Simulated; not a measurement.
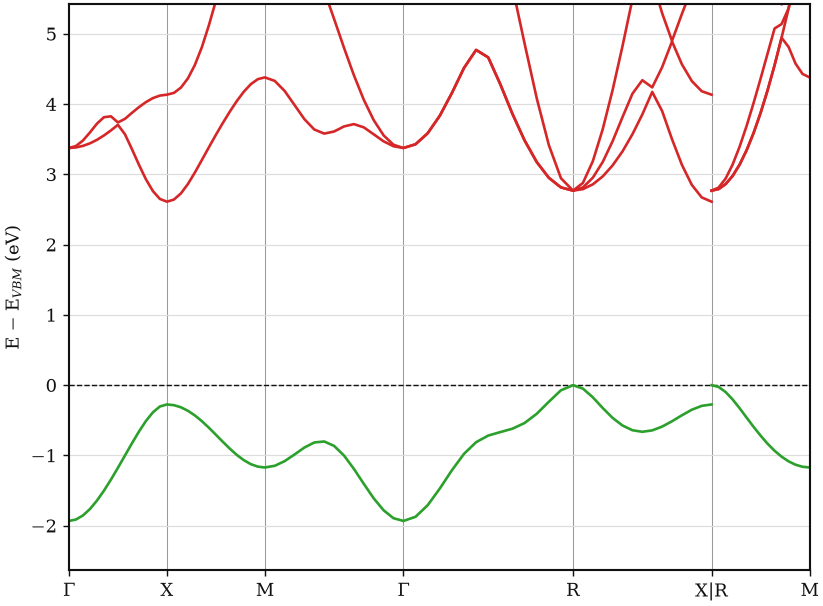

Band structure. Energies are counted from the top of the valence band.

Calculation on CsH, space group Pm-3m, 2 atoms in the cell; a = 3.85 Å, b = 3.85 Å, c = 3.85 Å, α = 90.00°, β = 90.00°, γ = 90.00°.

DFT PBE, scalar-relativistic, plane waves, PAW, no spin polarisation, 6×6×6 k mesh, 420 eV cutoff, Gaussian smearing of 0.02 eV.

Is there a gap? Give its size, its kind and where the band edges lie.

Answer. A semiconductor. The gap along this path is 2.61 eV and indirect, from the valence-band top at R to the conduction-band bottom at X; the smallest direct gap is 2.77 eV, at R.

What are the direct gaps at X, Γ and R?

Answer. The direct gaps are 2.89 eV at X, 5.31 eV at Γ and 2.77 eV at R.

The PBE single point behind this (2 atoms in its input) took 13 s (wall time) on one thread (processor not recorded). The program was a development build.
